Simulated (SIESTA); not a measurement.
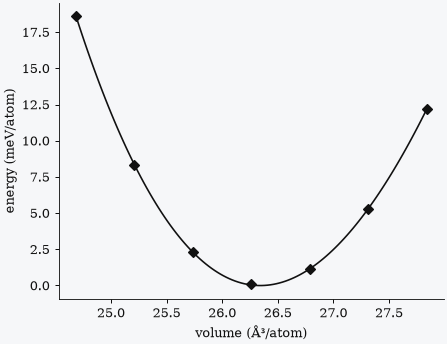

The picture above shows the energy against volume for MgTe, space group Fm-3m (No. 225).

Starting cell:
```
Te Mg
1.0
     0.00000    2.97240    2.97240
     2.97240    0.00000    2.97240
     2.97240    2.97240    0.00000
Te Mg
1 1
Direct
  0.50000 0.50000 0.50000
  0.00000 0.00000 0.00000
```

Calculation (SIESTA 5.4.2): DFT in numerical atomic orbitals with pseudopotentials, no spin polarisation; energies at scaled volumes of the given cell, shape and fractions fixed, counted from the fit's minimum, third-order Birch-Murnaghan fit. Level: PBEsol.

```
         setting                                                                     value
          k mesh                                                                     8×8×8
     occupations                                                               Fermi–Dirac
  smearing width                                                                   0.05 eV
      potentials  PseudoDojo 0.4 standard, converted to PSML, two zetas on semicore shells
program settings                                             basis DZP, mesh cutoff 800 Ry
```

This calculation gives: equilibrium volume 26.34 Å³/atom and bulk modulus 50.8 GPa.

Now Te is replaced by O on all its sites, which gives MgO in the same structure. The second calculation uses k mesh 11×11×11. Predict the effect.

The equilibrium volume falls from 26.34 to 9.55 Å³/atom (−64 %) and the bulk modulus rises from 50.8 to 152.3 GPa (+200 %).

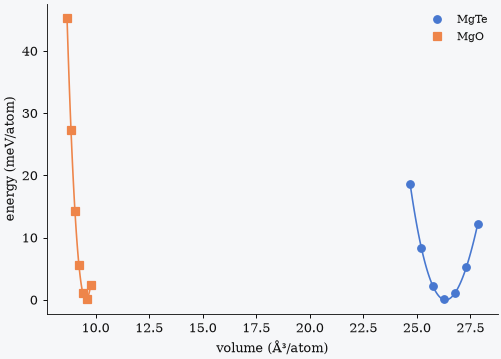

The two results together.

For both, limits of the calculation: mulliken charges of long orbitals.

V0 and the bulk modulus come from third-order Birch–Murnaghan fits.

Wall time of the runs with 2 atoms in the input: PBEsol single point (6 runs), 25 to 28 s each; PBEsol equation of state (2 runs), 3.1 to 3.4 min each. They ran on one thread of Arm Neoverse V1 or Arm Neoverse V2. This isn't a like-for-like benchmark. The hosts were shared with other jobs.
